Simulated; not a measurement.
Input file:

```
crystal:
  lattice:
    - [-2.5124276075, 2.6684188957, 1.4464634826]
    - [2.5124276075, -2.6684188957, 1.4464634826]
    - [2.5124276075, 2.6684188957, -1.4464634826]
  atoms:
    - { symbol: Ge, position: [0.314057, 0.064057, 0.25] }
    - { symbol: Ge, position: [0.685943, 0.935943, 0.75] }
hamiltonian:
  xc: pbe
  pseudopotentials: { kind: paw }
kpoints:
  mp_grid: { grid: [11, 11, 11] }
scf:
  occupations: { method: fermi_dirac, width: 0.05 }
output:
  forces: true
  stress: true
  eigenvalues: true
  write_density: true
  write_potential: true
  elf: true
  volumetric_format: npy
```

Launched as:

```sh
dft run input.yaml --threads 2 --pin off --max-ram 5120MiB --backend cpu --events-out ev --progress --plain --runs-dir out
```

Below, planes, directions and counts refer to the conventional cell (a = 5.02 Å, b = 5.34 Å, c = 2.89 Å, α = 90.00°, β = 90.00°, γ = 90.00°).

Space group Imma; a structure from a database of computed crystals, not necessarily the ambient phase.

Method: Kohn-Sham DFT of a periodic cell, PBE, built-in PAW.

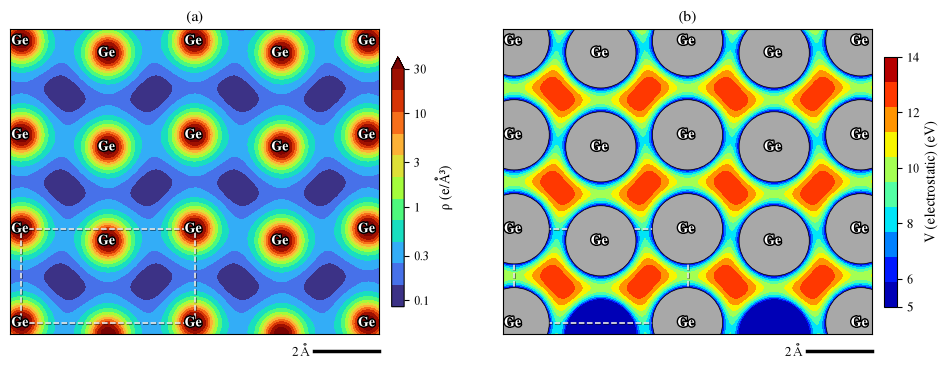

Ge. (a) valence charge density (pseudo); (b) electrostatic potential energy of an electron on the (100) plane of the conventional cell. Grey discs cover the atomic cores in the potential map.

Core electrons are frozen (PAW), and the valence fields are smoothed inside the atomic spheres.

Question: Describe what can be read from this map.

Answer:
- Atoms in the plane: Ge.
- Ge–Ge (2.69 Å): ρ is about 0.33 e/Å³ halfway.
- Ge–Ge (2.89 Å): the density is about 0.23 e/Å³ at the midpoint.
- Between the atoms the lowest density in this plane is 0.09 e/Å³.
- Outside the cores the potential energy rises away from the atoms and is highest about 1.8 Å from the nearest atoms; its zero is arbitrary.

Question: Does the calculation make it a metal, or give it a gap?

Answer: It has no gap at the Fermi level in this calculation.

The PBE single point behind this (2 atoms in its input) needed 3.8 s of wall time on 2 threads of Intel Xeon 6975P-C (Granite Rapids), with a peak memory of 0.44 GiB. The host was shared, and the program was a development build.
